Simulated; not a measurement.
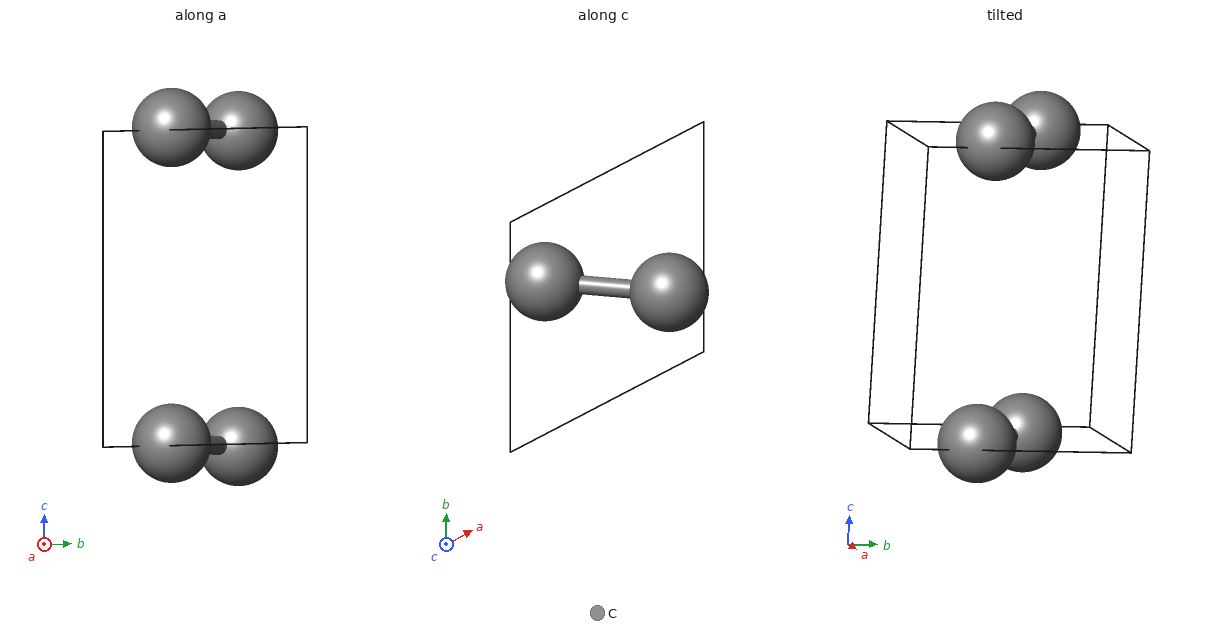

Structure drawing (ball-and-stick), viewed along the a axis, along the c axis and slightly off an axis. The wireframe shows the conventional unit cell.

Size of the cell: a = 2.41 Å, b = 2.46 Å, c = 3.49 Å, α = 80.38°, β = 72.17°, γ = 61.03°.

**Count the atoms in the cell.**

2 (carbon), counting shared atoms by their share.

**Identify the space group.**

P-1 (No. 2), with C on 2i.

**Describe the connectivity.**

The contacts within bonding distance build C layers parallel to (001).

The structure comes from a structure as deposited in the Crystallography Open Database. The cell was then strained or its atoms displaced on purpose. The program was used for an electronic-structure calculation on it.

At this level of theory the cell isn't at rest (compressed, at 6 GPa and force components up to 1.9 eV/Å), so its distances can differ from those at equilibrium, the more so the softer the solid.

Time and hardware: the PBEsol single point behind this (2 atoms in its input) took 13 s (wall time) on one thread (processor not recorded). The program was a development build.
